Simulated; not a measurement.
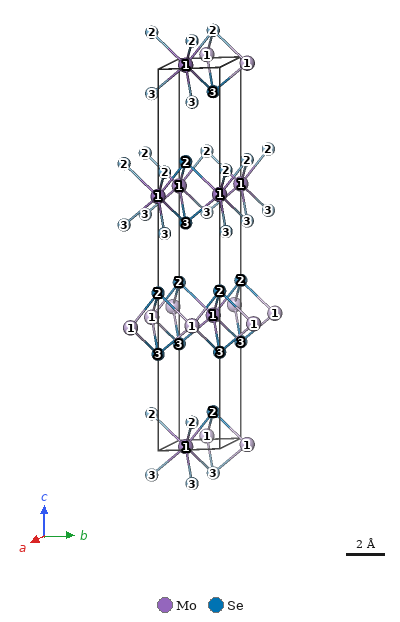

The structure as given in the input (ball-and-stick view of the cell 3 times as large as that of the calculation, set on its symmetry axes, seen slightly off an axis; neighbours outside the cell are drawn fainter; atoms are numbered from 1 in the order of the input). An atom can appear more than once, as a periodic image.

Run report: MoSe2, single-point calculation

System: MoSe2 (R3m, 3 atoms in the cell).
Method: DFT PBE, scalar-relativistic, plane waves, PAW, spin-polarised.

The structure derives from a Materials Project entry. Figures and captions count atoms from 1; the log counts them from 0 in places.

**The input**
```yaml
crystal:
  lattice:
    - [1.6600684646, 0.9584409749, 6.859786385]
    - [-1.6600684646, 0.9584409749, 6.859786385]
    - [0.0, -1.9168819498, 6.859786385]
  atoms:
    - { symbol: Mo, position: [0.66675996, 0.66675996, 0.66675996], spin: 1.0 }
    - { symbol: Se, position: [0.41384459, 0.41384459, 0.41384459] }
    - { symbol: Se, position: [0.25306245, 0.25306245, 0.25306245] }
basis:
  ecutwfc: 420
kpoints:
  mp_grid: { grid: [6, 6, 6] }
hamiltonian:
  xc: pbe
scf:
  occupations: { method: gaussian, width: 0.1 }
  lower_state_search: "off"
output:
  forces: true
  stress: true
  eigenvalues: true
  populations: true
magnetization:
  spin_polarized: true
```

Machine: 4 threads of Arm Neoverse V1, 24 GiB of memory available, shared host.

Launched with:
```bash
dft run input.yaml --threads 4 --pin off --max-ram 10240MiB --backend cpu --events-out ev --progress --plain --runs-dir out
```

**Output**
```
basis.fft_grid_basis auto: the FFT boxes are laid along the combinations [[1, 0, -1], [0, 1, -1], [0, 0, 1]] of the cell's own vectors, 3.320, 3.320 and 7.123 Å long. The dense box has 24×24×48 points. Along the cell's own vectors, as sized, it would have 48×48×48, 4.00 times as many. Of the 6 symmetry operations that the crystal satisfies within crystal.symmetry.tolerance (time reversal apart; of a slab, those that keep its plane) the dense box along the cell's own vectors carries 6, and the one as laid loses 4 of those. basis.fft_grid_basis: typed keeps the cell's own vectors: state it where this run's energies or levels are differenced outside the engine with another run's, or held beside a run that keeps those vectors.
Engine: dft, aarch64-unknown-linux-gnu
Pseudopotentials: kind: paw
Pseudopotential: Mo, paw, valence charge 14, recommended cutoff 420 eV (normal), Mo.paw
Pseudopotential: Se, paw, valence charge 16, recommended cutoff 420 eV (normal), Se.paw
Functional definition: PBE
  parameter kappa = 0.804
  parameter beta = 0.06672455060314922
  exchange = pbe_x(kappa = kappa, mu = beta*pi^2/3)
  correlation = pbe_c(beta = beta)
Crystal: 3 atoms, lattice volume = 65.487 Å³
Basis set: ecut = 420 eV, 1289 PW (Γ), FFT grids on a1−a3, a2−a3, a3, exchange–correlation on 48×48×96 points (8 copies of the dense FFT grid, shifted against one another)
Bands: 29, of which v1, the nominal top of the filled ones, is band 23 counted from 1 (22 counted from 0)
Symmetry: 6 space group operations
Space group: R3m (ITA 160), of the structure as read, at distance tolerance 4.0e-5 Å
Magnetic group: BNS 160.65 (UNI 1295), of the structure as read, at distance tolerance 4.0e-5 Å
k-points: 32 of 216 (time reversal used)
Non-local potential: Mo, projectors of the file, l = 0: 3, l = 1: 2, l = 2: 2, l = 3: 1
Non-local potential: Se, projectors of the file, l = 0: 2, l = 1: 2, l = 2: 3, l = 3: 1
PAW form: soft (Blöchl's): semilocal exchange-correlation on the pseudo side does not see the compensation charge
PAW one-centre angular grid: Mo, 590 points (default); XC on 64 Gauss nodes
PAW one-centre angular grid: Se, 590 points (default); XC on 64 Gauss nodes
Initial density: superposition of atomic densities (chi_scale 0.1, normalization cell)
Starting moments: Σ|m| = 1 μB on 1 of 3 sites
Initial wavefunctions: pseudopotential atomic-orbital guess
Functional: x = pbe(κ = 0.804, μ = 0.2195149727645171), c = pbe(β = 0.06672455060314922)
SCF iter   1: F=—  HF=-15897.074944 eV  |F-HF|=—  |Δ(HF+E_count)|=         —  Δρ=5.44e-2 (↑5.44e-2 ↓2.36e-2)  dr2=4.55e0  dr2_m=3.58e-1  M=0.000 μB ∫|m|=0.268 μB  β_m=0.30  ethr=3.10e-3  ⟨swp⟩=5.6  Hψ=7290  notcnv=0
preconditioner: auto → Resta (q_TF=auto, 2.572 Å⁻¹)  ε∞=5.0  [insulator: Δε(μ)=0.667 eV  Ē_g=9.722 eV  σ=0.100 eV  W_gap=1.00  n_scr=22 (ndim 8)  ℏωp=19.5 eV  f_vac=0.095  D(μ)=0.00/eV (n_scr^D=0)  ε∞_Penn≈5.0]
spin=Collinear: Resta preconditioning applied to the charge; magnetization (m = ρ↑ − ρ↓) channel mixes plain (no charge-response kernel on spin).
SCF iter   2: F=—  HF=-15896.360395 eV  |F-HF|=—  |Δ(HF+E_count)|=   7.15e-1  Δρ=2.78e-2 (↑2.78e-2 ↓1.73e-2)  dr2=7.74e-1  dr2_m=1.79e-1  M=0.000 μB ∫|m|=0.250 μB  β_m=0.30  ethr=3.10e-3  ⟨swp⟩=2.0  Hψ=2878  notcnv=0  defer=108
SCF iter   3: F=—  HF=-15896.253512 eV  |F-HF|=—  |Δ(HF+E_count)|=   1.07e-1  Δρ=1.61e-2 (↑1.61e-2 ↓1.46e-2)  dr2=3.45e-1  dr2_m=9.47e-2  M=0.000 μB ∫|m|=0.210 μB  β_m=0.30  ethr=1.68e-3  ⟨swp⟩=2.0  Hψ=2175  notcnv=0  defer=108
SCF iter   4: F=—  HF=-15896.196849 eV  |F-HF|=—  |Δ(HF+E_count)|=   5.67e-2  Δρ=1.03e-2 (↑1.03e-2 ↓8.81e-3)  dr2=2.50e-2  dr2_m=5.13e-2  M=0.000 μB ∫|m|=0.170 μB  β_m=0.30  ethr=7.51e-4  ⟨swp⟩=2.0  Hψ=2492  notcnv=0  defer=108
SCF iter   5: F=—  HF=-15896.204272 eV  |F-HF|=—  |Δ(HF+E_count)|=   7.42e-3  Δρ=7.70e-3 (↑6.27e-3 ↓7.70e-3)  dr2=7.04e-3  dr2_m=2.83e-2  M=0.000 μB ∫|m|=0.139 μB  β_m=0.30  ethr=5.44e-5  ⟨swp⟩=1.3  Hψ=2375  notcnv=0  defer=108
SCF iter   6: F=—  HF=-15896.210342 eV  |F-HF|=—  |Δ(HF+E_count)|=   6.07e-3  Δρ=5.60e-3 (↑5.60e-3 ↓4.73e-3)  dr2=1.30e-3  dr2_m=1.59e-2  M=0.000 μB ∫|m|=0.112 μB  β_m=0.30  ethr=1.53e-5  ⟨swp⟩=2.0  Hψ=2504  notcnv=0  defer=108
SCF iter   7: F=—  HF=-15896.213505 eV  |F-HF|=—  |Δ(HF+E_count)|=   3.16e-3  Δρ=3.94e-3 (↑3.83e-3 ↓3.94e-3)  dr2=3.57e-4  dr2_m=8.98e-3  M=0.000 μB ∫|m|=0.091 μB  β_m=0.30  ethr=2.82e-6  ⟨swp⟩=1.7  Hψ=2192  notcnv=0  defer=108
Mixer restart at iter 7: flushing history
spin-set hold released at iteration 7 (site moments contracting): the magnetisation degrees of freedom join the quasi-Newton model from the next iteration; the mixer history was flushed
SCF iter   8: F=—  HF=-15896.215379 eV  |F-HF|=—  |Δ(HF+E_count)|=   1.87e-3  Δρ=2.97e-3 (↑2.97e-3 ↓2.92e-3)  dr2=1.65e-4  dr2_m=5.14e-3  M=0.000 μB ∫|m|=0.074 μB  β_m=0.65  ethr=7.77e-7  ⟨swp⟩=2.0  Hψ=2069  notcnv=0  defer=108
SCF iter   9: F=—  HF=-15896.218421 eV  |F-HF|=—  |Δ(HF+E_count)|=   3.04e-3  Δρ=5.96e-4 (↑1.65e-4 ↓5.96e-4)  dr2=7.37e-4  dr2_m=5.40e-5  M=0.000 μB ∫|m|=0.015 μB  β_m=0.56  ethr=3.59e-7  ⟨swp⟩=2.8  Hψ=3370  notcnv=0  defer=108
SCF iter  10: F=—  HF=-15896.218372 eV  |F-HF|=—  |Δ(HF+E_count)|=   4.89e-5  Δρ=2.35e-4 (↑2.35e-4 ↓1.91e-4)  dr2=1.02e-5  dr2_m=2.62e-5  M=0.000 μB ∫|m|=0.010 μB  β_m=0.78  ethr=3.59e-7  ⟨swp⟩=2.4  Hψ=2724  notcnv=0  defer=108
SCF iter  11: F=—  HF=-15896.218431 eV  |F-HF|=—  |Δ(HF+E_count)|=   5.85e-5  Δρ=6.05e-5 (↑5.49e-5 ↓6.05e-5)  dr2=2.38e-6  dr2_m=1.81e-6  M=0.000 μB ∫|m|=0.003 μB  β_m=0.89  ethr=2.22e-8  ⟨swp⟩=2.2  Hψ=3243  notcnv=0  defer=108
SCF iter  12: F=—  HF=-15896.218437 eV  |F-HF|=—  |Δ(HF+E_count)|=   6.38e-6  Δρ=8.14e-6 (↑6.29e-6 ↓8.14e-6)  dr2=2.42e-7  dr2_m=4.45e-9  M=0.000 μB ∫|m|=0.000 μB  β_m=0.77  ethr=5.18e-9  ⟨swp⟩=2.2  Hψ=3196  notcnv=0  defer=108
iter 13 did not close the SCF: its close was put off for a magnetic moment that had not settled (scf_convergence_deferred on its scf_iter line)
SCF iter  13: F=-15896.218437 eV  HF=-15896.218437 eV  |F-HF|=1.27e-7  |Δ(HF+E_count)|=   4.18e-8  Δρ=4.44e-6 (↑4.03e-6 ↓4.44e-6)  dr2=8.90e-8  dr2_m=3.22e-9  M=0.000 μB ∫|m|=0.000 μB  β_m=0.88  ethr=2.17e-10  ⟨swp⟩=10.0  Hψ=8268  notcnv=0
iter 14 did not close the SCF: its close was put off for a magnetic moment that had not settled (scf_convergence_deferred on its scf_iter line)
SCF iter  14: F=-15896.218437 eV  HF=-15896.218437 eV  |F-HF|=5.48e-9  |Δ(HF+E_count)|=   1.66e-7  Δρ=1.32e-6 (↑1.32e-6 ↓1.18e-6)  dr2=2.10e-9  dr2_m=6.69e-10  M=0.000 μB ∫|m|=0.000 μB  β_m=0.94  ethr=1.93e-10  ⟨swp⟩=3.2  Hψ=6581  notcnv=0
SCF iter  15: F=-15896.218437 eV  HF=-15896.218437 eV  |F-HF|=8.91e-11  |Δ(HF+E_count)|=   6.79e-9  Δρ=1.72e-7 (↑1.60e-7 ↓1.72e-7)  dr2=5.58e-11  dr2_m=7.93e-12  M=0.000 μB ∫|m|=0.000 μB  ethr=4.57e-12  ⟨swp⟩=1.2  Hψ=5134  notcnv=0
WARN: the starting moments were not kept: the SCF closed with an absolute magnetisation of 4.5e-6 μB, where they sum to 1 μB in size (1 site). That is at most 0.1 of that sum. Measured as dr2_m measures the in/out step, that magnetisation stands 1.5e-12 eV from none, at or under the dr2_threshold of 1.0e-7 eV: it is no larger than a step whose dr2_m would equal this threshold. The system may hold no moment; this SCF shows only that its start led to no more than that. To try another start: raise the starting moments (crystal.atoms[].spin, magnetization.per_species, magnetization.initial_magnetization, or on a non-collinear deck that types none of these the spinor_matrix: blocks that start its atoms; where the total moment is fixed, keep their sum and leave initial_magnetization as it is; typed ones take the place of any that the run laid by itself, positive ones on a crystal's lanthanoids without a Hubbard term where scf.initial_density.shell_occupations: [] is typed) or, if the notice of its spin-set hold's release reads "site moments contracting" or "site moments show no strong build", lengthen the hold (scf.mixing.spin_hold: { on: { confirm: 4 } }). Each may lead to a state that holds a moment. A second SCF, from the converged charge density, with the starting moments and any scf.initial_density.shell_occupations laid on it anew, would have followed, and was not run: the deck does not ask for one (magnetization.retry_lost_moments is false, the default). To let it run, set magnetization.retry_lost_moments: true and run the deck again, where that key's refused combinations let it; where memory then withholds it, that run's warning says so.
SCF 1 converged in 15 iterations: F = -15896.218437 eV  dr2 = 5.58e-11
  greatest PAW one-centre occupation: 1.000 electrons in one spin orbital (limit 2), on the Se atom at site 2 (counted from 0), in its partial waves of l = 2
```

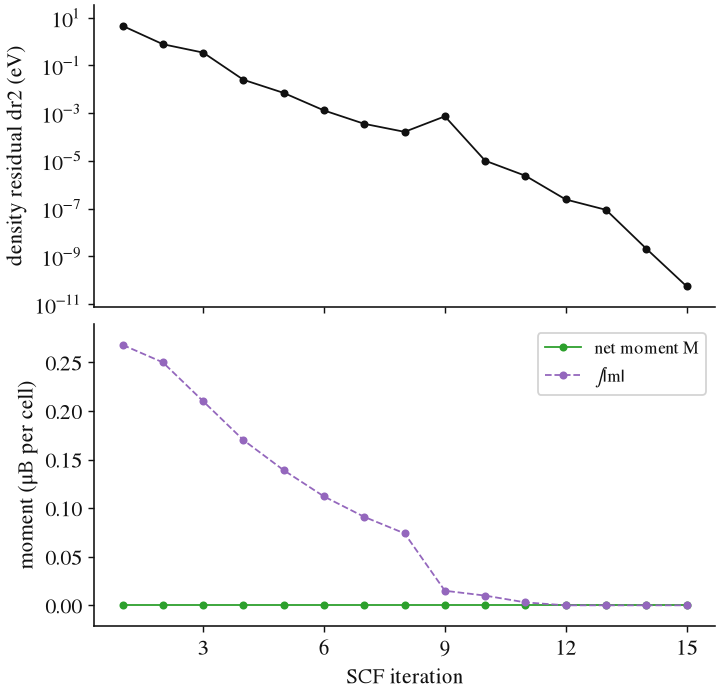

Convergence of the self-consistent field: density residual dr2 and magnetic moment against the SCF iteration. The residual comes down, with one marked jump up, by a factor of about 4, at step 9. The net moment stays at 0.0 μB per cell, and ∫|m| falls to zero.

```
SCF converged after 15 iterations
Magnetization: 0.0000 μB (23.0000 up, 23.0000 down)
Absolute magnetization: 0.0000 μB (∫|ρ↑−ρ↓|, with the PAW one-centre terms)
Spin contamination: 0.0000 ħ² per cell (⟨S²⟩ above its minimum at these occupations)
Per-site moments (μB) at R_I (Å): [(-7.980589546262721e-7, 1.0443367617168773), (6.776797291699666e-7, 1.0446350879515534), (6.593202222772441e-7, 1.0443367617168773)]
Free energy (F): -15896.218437 eV
Harris-Foulkes:  -15896.218437 eV  (|F-HF|=8.91e-11)
Internal energy: -15896.218437 eV  (E = F + TS)
E sigma→0 (E₀):  -15896.218437 eV
Fermi energy:    11.543435 eV
--- Per-component energies (eV) ---
  E_band       = -873.607958
  E_kinetic    = 678.917320
  E_local      = -6581.509277  (includes V_loc(G=0)·N_el)
  E_nonlocal   = -1047.907947
  E_hartree    = 3104.859836
  E_xc         = -392.579256
  E_vxc        = -426.294627  (∫ρ·V_xc dr)
  E_paw        = -7024.166763  (= ΣΔE_a)
  E_vpaw       = 293.468044  (= ΣTr[D̂ρ^β])
  E_aug_tail   = -0.001132  (compensation charges beyond the density's cutoff)
  E_ewald      = -4633.831218
  E_smearing   = -0.000000  (= −TS)
  E_closure    = 0.000000  (closes the sum)
  Σ components = -15896.218437   (vs F -15896.218437, Δ=0.00e0)
--- Forces (eV/Å), atoms counted from 1 ---
  atom   1  Mo     0.00000000    -0.00000000     0.02089361
  atom   2  Se     0.00000000     0.00000000     0.20345819
  atom   3  Se    -0.00000000     0.00000000    -0.22435165
  max |Σ_I F_I| component: 1.52e-7 eV/Å
--- Stress (GPa, compression-positive) ---
        0.878546       0.000000       0.000000
        0.000000       0.878546       0.000000
        0.000000       0.000000       2.374127
  P = ⅓ Tr σ = 1.3771 GPa (13.771 kbar)
--- Band table (eV; the first three rows and the last of 64) ---
  k-point 0 ↑: bands = ["-50.0970", "-36.6435", "-36.6435", "-36.6430", "-36.6430", "-36.6037", "-36.6037", "-36.6024", "-36.6024", "-36.5882", "-36.5855", "-24.2426", "-24.0791", "-24.0791", "-3.5376", "-2.3436", "4.9846", "8.5373", "8.5373", "9.5181", "9.5181", "9.8936", "10.1821", "13.5345", "13.5345", "13.8607", "13.8607", "16.0991", "18.6356"]
  k-point 1 ↑: bands = ["-50.0918", "-36.6434", "-36.6430", "-36.6425", "-36.6420", "-36.6039", "-36.6039", "-36.6029", "-36.6026", "-36.5877", "-36.5850", "-24.2292", "-24.1406", "-24.0931", "-3.1758", "-2.1674", "5.4228", "7.7034", "8.3115", "8.8966", "8.9949", "10.0549", "10.2278", "12.6679", "13.2500", "13.3877", "13.9943", "17.4380", "19.2890"]
  k-point 2 ↑: bands = ["-50.0813", "-36.6434", "-36.6427", "-36.6405", "-36.6400", "-36.6044", "-36.6042", "-36.6035", "-36.6028", "-36.5868", "-36.5841", "-24.2617", "-24.2021", "-24.1209", "-2.3173", "-1.7582", "5.7153", "6.6692", "6.8819", "8.2219", "9.3413", "9.6705", "9.7084", "12.4937", "12.7549", "14.0904", "14.5125", "17.7236", "17.8557"]
  k-point 31 ↓: bands = ["-50.0970", "-36.6435", "-36.6435", "-36.6430", "-36.6430", "-36.6038", "-36.6038", "-36.6024", "-36.6024", "-36.5881", "-36.5856", "-24.2427", "-24.0791", "-24.0791", "-3.4124", "-2.5385", "5.6457", "8.1723", "8.5298", "8.5298", "9.5311", "9.5311", "10.9814", "13.5915", "13.5915", "13.7882", "13.7882", "16.7059", "19.1005"]
--- Löwdin populations: 3 sites ---
  site symbol       q [e]    m [muB]
     0     Mo     13.7525    -0.0000
     1     Se     16.0391     0.0000
     2     Se     16.0408     0.0000
  spilling = 0.003643 (of n_electrons = 46.000000)
```

**File populations.tsv**
```
# site	symbol	l	j	q_up	q_dn
# orbitals = lowdin
# n_electrons = 46.000000
# spilling = 0.003643
0	Mo	0_4S	-	0.985692	0.985692
0	Mo	0_5S	-	0.255788	0.255788
0	Mo	1_4P	-	2.997317	2.997317
0	Mo	2_4D	-	2.637471	2.637472
1	Se	0_4S	-	0.908850	0.908850
1	Se	1_4P	-	2.110792	2.110791
1	Se	2_3D	-	4.999912	4.999912
2	Se	0_4S	-	0.908769	0.908769
2	Se	1_4P	-	2.111714	2.111713
2	Se	2_3D	-	4.999896	4.999896
```

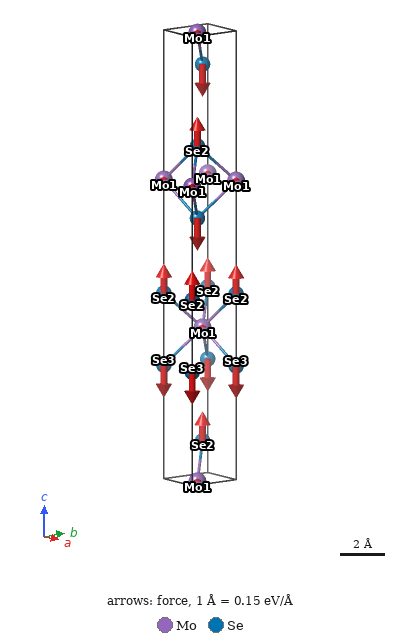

Forces on the atoms as red arrows (ball-and-stick view of the cell 3 times as large as that of the calculation, set on its symmetry axes, seen slightly off an axis; atoms are numbered from 1 in the order of the input). The largest act on Se3 (0.22 eV/Å); Se2 (0.20 eV/Å). The geometry is not a stationary point of this energy.

**Key numbers**

```json
{"quantity": "outcome", "value": "converged"}
{"quantity": "space group (tolerance 0.01 Å)", "value": "R3m (160)"}
{"quantity": "electrons treated", "value": "46"}
{"quantity": "free energy", "value": "−15896.2184 eV"}
{"quantity": "Fermi energy", "value": "11.543 eV"}
{"quantity": "gap on the k-point mesh", "value": "1.14 eV"}
{"quantity": "net moment of the cell", "value": "0.00 μB"}
{"quantity": "integrated absolute moment", "value": "0.00 μB"}
{"quantity": "pressure", "value": "1.38 GPa"}
{"quantity": "largest force (length of the vector)", "value": "0.224 eV/Å"}
{"quantity": "wall time", "value": "5.3 s (CPU time 20 s)"}
{"quantity": "peak memory", "value": "0.4 GiB"}
```

**Remarks**

Warnings of the run: some starting moments were not kept.
